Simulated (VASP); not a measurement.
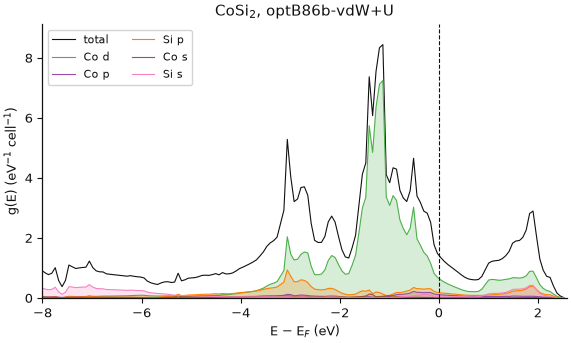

Density of states. Energies are counted from the Fermi level. The partial curves are projected inside the PAW spheres; the rest of the total lies in parts that aren't drawn and between the spheres.

Input of the run:

run.py:
```python
from ase.calculators.vasp import Vasp
from ase.dft.dos import DOS
from ase.io import read

atoms = read('POSCAR')
calc = Vasp(
    directory='calc',
    xc='optb86b-vdw',
    pp='PBE',
    setups={'base': 'minimal', 'Co': '_GW', 'Si': '_GW'},
    prec='Accurate',
    encut=550,
    ediff=1e-06,
    ismear=-5,
    sigma=0.05,
    lreal=False,
    lasph=True,
    nelm=150,
    algo='Normal',
    isif=2,
    lwave=False,
    lcharg=False,
    ispin=2,
    lorbit=11,
    lmaxmix=4,
    ldautype=2,
    ldauprint=1,
    ldau_luj={'Co': {'L': 2, 'U': 2, 'J': 0.5}},
    kpts=[9, 9, 9],
    gamma=True,
    magmom=[0.0, 0.0, 0.0],
)
atoms.calc = calc

print('energy (eV):', atoms.get_potential_energy())
print('free energy (eV):', atoms.get_potential_energy(force_consistent=True))
print('forces (eV/A):')
print(atoms.get_forces())
print('stress (eV/A^3, Voigt):', atoms.get_stress())
print('Fermi level (eV):', calc.get_fermi_level())
print('moment (muB):', atoms.get_magnetic_moment())
print('site moments (muB):', atoms.get_magnetic_moments())
dos = DOS(calc, width=0.1, window=(-10, 10), npts=301)
print('E - E_F (eV), DOS (1/eV)')
for e, g in zip(dos.get_energies(), dos.get_dos()):
    print(f'{e:8.3f} {g:10.4f}')
```

POSCAR:
```
CoSi2
1.0
    0.0000000000      2.8847880500      2.8847880500
    2.8847880500      0.0000000000      2.8847880500
    2.8847880500      2.8847880500      0.0000000000
Co Si
1 2
Direct
    0.0000000000      0.0000000000      0.0000000000
    0.7500000000      0.7500000000      0.7500000000
    0.2500000000      0.2500000000      0.2500000000
```

System: fluorite-type CoSi₂, space group Fm-3m, 3 atoms in the primitive cell, volume scaled by a factor 1.25.

Level of theory: optB86b-vdW, Co d U = 2 eV, J = 0.5 eV, VASP PAW PBE potentials, release 64 (Co_GW, Si_GW), collinear spin, zero start, no spin-orbit coupling, 9×9×9 k mesh in the self-consistent step, 550 eV cutoff, tetrahedron occupations; code VASP.

**What is the density of states at the Fermi level?**

It is a metal. The density of states is about 1.5 per eV and cell at the Fermi level (mean within 0.1 eV) and changes fast nearby: within 0.3 eV it runs from 0.97 to 2.9 per eV and cell.

**Where is the tallest peak in the window, and which states make it?**

The tallest peak in the window is at −1.1 eV; by projected weight it is Co d almost alone (inside the spheres).

**Which states dominate at the Fermi level?**

By projected weight, the states within 0.3 eV of the Fermi level are Co d (64 %) and Si p (17 %).

The density of states comes from the program's own step for it, whose mesh and broadening can differ from those of the self-consistent step. The PAW data sets were made with another functional. The cell is at −24 GPa in this functional.

The VASP run behind this (3 atoms in its input) took 1.8 min of wall time on one MPI rank of Intel Xeon Platinum 8259CL (Skylake/Cascade Lake). The host was shared with other jobs, which can slow a run.
